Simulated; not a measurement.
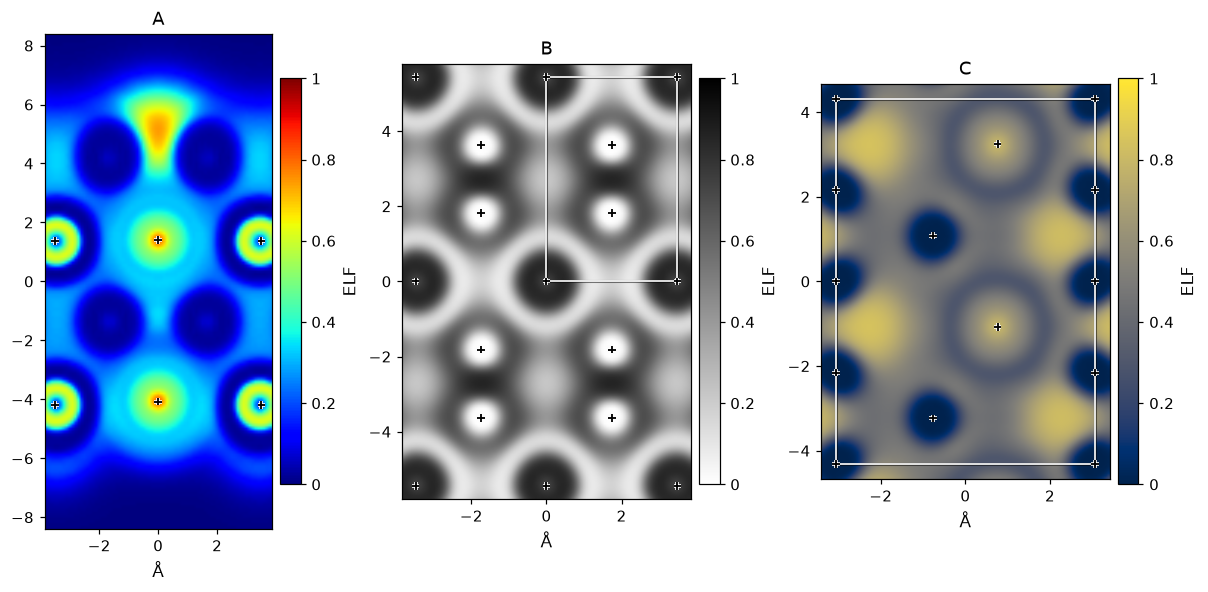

The ELF of 3 systems, each on a plane through atoms (crosses mark nuclei in the plane).

Computed with an electronic-structure code, DFT PBE, scalar-relativistic, plane waves, PAW.

System 1: Na$_{3}$Hg (slab), the (11̄0) plane of the calculation cell, a cut from vacuum to vacuum. 

```
CELL_PARAMETERS angstrom
7.00149 0.00000 0.00000
-3.50075 6.06347 0.00000
0.00000 0.00000 23.27914
ATOMIC_POSITIONS crystal
Hg 0.33333 0.66667 0.32488
Na 0.83038 0.16962 0.31978
Na 0.83038 0.66076 0.31978
Na 0.33924 0.16962 0.31978
Hg 0.66667 0.33333 0.43933
Na 0.17282 0.82718 0.44108
Na 0.17282 0.34564 0.44108
Na 0.65436 0.82718 0.44108
Hg 0.33333 0.66667 0.56067
Na 0.82718 0.17282 0.55892
Na 0.82718 0.65436 0.55892
Na 0.34564 0.17282 0.55892
Hg 0.66667 0.33333 0.67512
Na 0.16962 0.83038 0.68022
Na 0.16962 0.33924 0.68022
Na 0.66076 0.83038 0.68022
```

System 2: HfB$_{2}$, the (110) plane of the conventional cell. Space group P6/mmm; a generated structure, not necessarily the stable one; built by placing these elements on a known structure type.

System 3: Be$_{5}$Au, the (011) plane of the conventional cell. Space group F-43m; computed without spin polarisation.

```
Be Au
1.0
     6.11329    0.00000    0.00000
     0.00000    0.00000   -6.11329
     0.00000    6.11329    0.00000
Be Au
20 4
Direct
  0.12466 0.87534 0.37534
  0.62466 0.87534 0.87534
  0.62466 0.37534 0.37534
  0.12466 0.37534 0.87534
  0.12466 0.62466 0.12466
  0.62466 0.62466 0.62466
  0.62466 0.12466 0.12466
  0.12466 0.12466 0.62466
  0.37534 0.62466 0.37534
  0.87534 0.62466 0.87534
  0.87534 0.12466 0.37534
  0.37534 0.12466 0.87534
  0.37534 0.87534 0.12466
  0.87534 0.87534 0.62466
  0.87534 0.37534 0.12466
  0.37534 0.37534 0.62466
  0.75000 0.75000 0.25000
  0.25000 0.75000 0.75000
  0.25000 0.25000 0.25000
  0.75000 0.25000 0.75000
  0.50000 0.50000 0.00000
  0.00000 0.50000 0.50000
  0.00000 0.00000 0.00000
  0.50000 0.00000 0.50000
```

Q: Match each panel to its system.

A: Panel A is system 1, Na$_{3}$Hg: the plane holds Hg and Na. Panel B is system 2, HfB$_{2}$: the plane holds Hf and B. B–B (1.82 Å): the ELF peaks at about 0.85 between the atoms. Panel C is system 3, Be$_{5}$Au: the plane holds Be and Au. Be–Be (2.17 Å): the ELF peaks at about 0.65 between the atoms.

Wall times: PBE cell relaxation (6 atoms), 5.4 s; PBE single point (2 runs, 3 to 16 atoms), 7.6 s to 4.2 min each. They ran on 4 threads of various AMD EPYC and Arm Neoverse processors. Launch command: `dft run input.yaml --threads 4 --pin off --max-ram 10240MiB --backend cpu --events-out ev --progress --plain --runs-dir out`. Each time covers all that its run computed. The hosts were shared, and the program was a development build.
